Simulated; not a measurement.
Nb₂O₅

Input

```
crystal:
  lattice:
    - [6.4489431169, -1.9128972309, 0.0091699178]
    - [6.4489431169, 1.9128972309, 0.0091699178]
    - [-0.0526807053, 0.0, 3.9781495529]
  atoms:
    - { symbol: Nb, position: [0.8536428692, 0.8536428692, 0.9344882962] }
    - { symbol: Nb, position: [0.1463571308, 0.1463571308, 0.0655117038] }
    - { symbol: O, position: [0.8512188029, 0.8512188029, 0.4879826539] }
    - { symbol: O, position: [0.1487811971, 0.1487811971, 0.5120173461] }
    - { symbol: O, position: [0.0, 0.0, 0.0] }
    - { symbol: O, position: [0.6848281317, 0.6848281317, 0.0040556526] }
    - { symbol: O, position: [0.3151718683, 0.3151718683, 0.9959443474] }
basis:
  ecutwfc: 500
kpoints:
  mp_grid: { grid: [6, 6, 6] }
hamiltonian:
  xc: r2scan
scf:
  occupations: { method: gaussian, width: 0.02 }
output:
  forces: true
  stress: true
  eigenvalues: true
  write_density: true
  write_potential: true
  elf: true
  volumetric_format: npy
relax:
  adjacent_minimum: "off"
  f_tol: 0.005
  max_steps: 80
  cell: { stress_tol: 0.05 }
```

Command:

```sh
dft run input.yaml --threads 2 --pin off --max-ram 5120MiB --backend cpu --events-out ev --progress --plain --runs-dir out
```

Below, planes, directions and counts refer to the conventional cell (a = 12.89 Å, b = 3.82 Å, c = 3.98 Å, α = 90.00°, β = 90.70°, γ = 90.00°).

Space group C2/m; a cell that goes back to a database of computed crystals (as listed there, or changed since), not necessarily the ambient phase.

These are results of DFT r2SCAN, scalar-relativistic, plane waves, PAW, not measurements.

Q: Predict the valence pseudo-density and electron localisation function between the atoms.

A: Nb–O (1.77 Å): ρ is about 1.5 e/Å³ halfway; the ELF peaks at about 0.80 in the valence shell of O, 0.5 Å from its nucleus, and drops to about 0.30 between the two atoms.

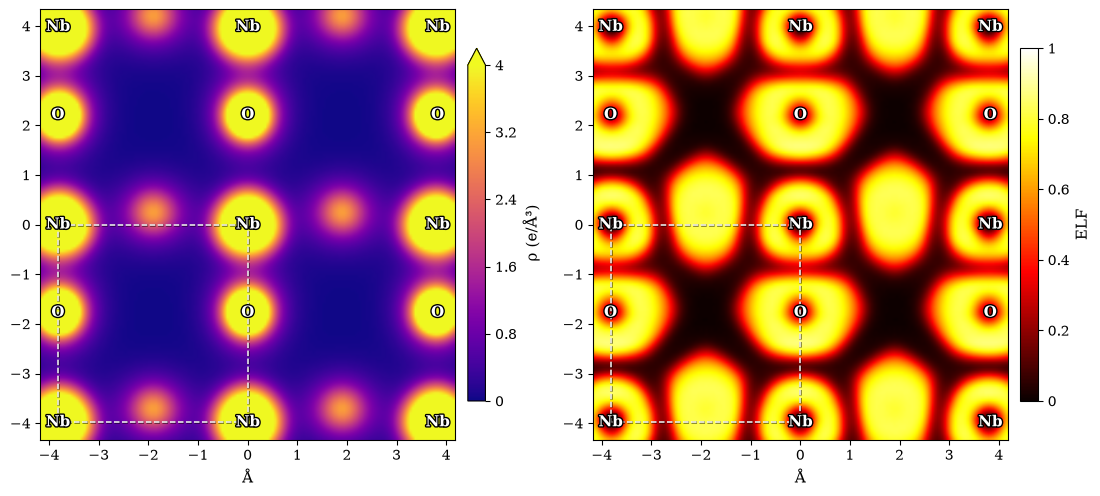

Computed valence pseudo-density and electron localisation function on the (100) plane of the conventional cell, in this order. Atoms just off the plane (O, 0.5 Å away) can leave unmarked features too.

A run of the r2SCAN cell relaxation behind this (7 atoms in its input) took 79 s on 2 threads of Arm Neoverse V2, with a peak memory of 0.84 GiB. The host was shared, so the time is rough. The program was a development build.
